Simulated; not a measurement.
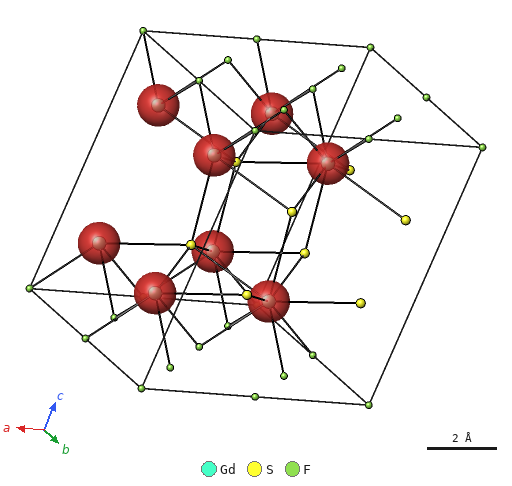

Figure. GdSF. Isosurface of the spin density at +2 e/Å³ (red), seen at an oblique angle. Sticks mark near contacts.

Space group P4/nmm; Hubbard U of 3 eV on Gd f only; spin-polarised.

Theory: DFT PBEsol+U, scalar-relativistic, plane waves, PAW.

```yaml
crystal:
  lattice:
    - [-7.58788, 0.00000, 0.00000]
    - [0.00000, -7.58788, 0.00000]
    - [3.79394, 3.79394, 6.81863]
  atoms:
    - { symbol: Gd, position: [0.36461, 0.11461, 0.22922] }
    - { symbol: Gd, position: [0.36461, 0.61461, 0.22922] }
    - { symbol: Gd, position: [0.86461, 0.11461, 0.22922] }
    - { symbol: Gd, position: [0.86461, 0.61461, 0.22922] }
    - { symbol: Gd, position: [0.88539, 0.63539, 0.77078] }
    - { symbol: Gd, position: [0.88539, 0.13539, 0.77078] }
    - { symbol: Gd, position: [0.38539, 0.63539, 0.77078] }
    - { symbol: Gd, position: [0.38539, 0.13539, 0.77078] }
    - { symbol: S, position: [0.57201, 0.32201, 0.64402] }
    - { symbol: S, position: [0.57201, 0.82201, 0.64402] }
    - { symbol: S, position: [0.07201, 0.32201, 0.64402] }
    - { symbol: S, position: [0.07201, 0.82201, 0.64402] }
    - { symbol: S, position: [0.67799, 0.42799, 0.35598] }
    - { symbol: S, position: [0.67799, 0.92799, 0.35598] }
    - { symbol: S, position: [0.17799, 0.42799, 0.35598] }
    - { symbol: S, position: [0.17799, 0.92799, 0.35598] }
    - { symbol: F, position: [0.00000, 0.50000, 0.00000] }
    - { symbol: F, position: [0.00000, 0.00000, 0.00000] }
    - { symbol: F, position: [0.50000, 0.50000, 0.00000] }
    - { symbol: F, position: [0.50000, 0.00000, 0.00000] }
    - { symbol: F, position: [0.25000, 0.25000, 0.00000] }
    - { symbol: F, position: [0.25000, 0.75000, 0.00000] }
    - { symbol: F, position: [0.75000, 0.25000, 0.00000] }
    - { symbol: F, position: [0.75000, 0.75000, 0.00000] }
```

Which atoms carry the moments, and with what signs?

Answer. The largest spin moments sit on Gd: +6.9 μB (×8) in one cell of 24 atoms: parallel moments (a ferromagnetic arrangement) in this solution. The cell of the calculation (24 atoms) carries 56.0 μB of net spin moment.

The PBEsol+U single point behind this (24 atoms in its input) took 24 s (wall time) on 8 threads of Arm Neoverse V1, with a peak memory of 2.5 GiB. The command was `dft run input.yaml --threads 8 --pin off --max-ram 14336MiB --backend cpu --events-out ev --progress --plain --runs-dir out`. The host was shared, so the time is rough. The program was a development build.
